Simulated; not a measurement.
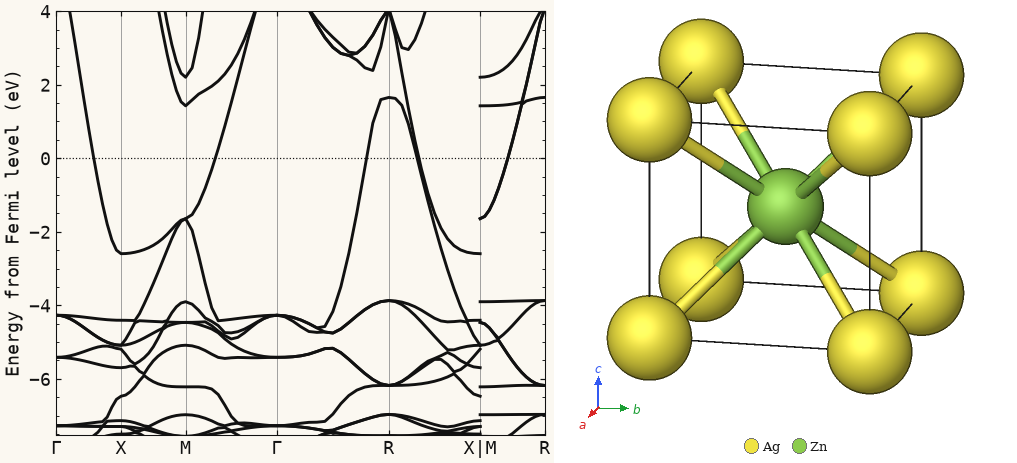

Band structure, beside the structure. Energies are counted from the Fermi level.

This input was run:

```yaml
crystal:
  lattice:
    - [3.156, 0.0, 0.0]
    - [0.0, 3.156, 0.0]
    - [0.0, 0.0, 3.156]
  atoms:
    - { symbol: Ag, position: [0.0, 0.0, 0.0] }
    - { symbol: Zn, position: [0.5, 0.5, 0.5] }
hamiltonian:
  xc: pbesol
  pseudopotentials: { kind: paw }
kpoints:
  mp_grid: { grid: [5, 5, 5] }
  band_path:
    path:
      - [[0.0, 0.0, 0.0], [0.0, 0.5, 0.0], [0.5, 0.5, 0.0], [0.0, 0.0, 0.0], [0.5, 0.5, 0.5], [0.0, 0.5, 0.0]]
      - [[0.5, 0.5, 0.0], [0.5, 0.5, 0.5]]
    npoints: 14
scf:
  occupations: { method: fermi_dirac, width: 0.05 }
  n_extra_bands: 6
output:
  forces: true
  stress: true
  eigenvalues: true
  fatbands: false
```

System: CsCl-type AgZn, space group Pm-3m, 2 atoms in the cell.

Computed with an electronic-structure code: PBEsol, built-in PAW, no spin polarisation, no spin-orbit coupling, 5×5×5 k mesh, 420 eV cutoff, Fermi-Dirac smearing of 0.05 eV.

> Does this material conduct, going by its bands?

A metal: 2 bands cross the Fermi level along this path.

> On which lines of the path do bands cross the Fermi level?

Bands cross the Fermi level on Γ–X, M–Γ, Γ–R, R–X and M–R, and not on X–M.

The k mesh is coarse (spacing up to 0.40 Å⁻¹), so the values aren't converged. The PAW data sets were made with another functional. The cell is at −3 GPa in this functional.

The PBEsol band structure behind this (2 atoms in its input) needed 1.3 s on 2 threads of Arm Neoverse V1, with a peak memory of 0.29 GiB. The command was `dft run input.yaml --threads 2 --pin off --max-ram 5632MiB --backend cpu --events-out ev --progress --plain --runs-dir out`. The host was shared, so the time is rough. The program was a development build.
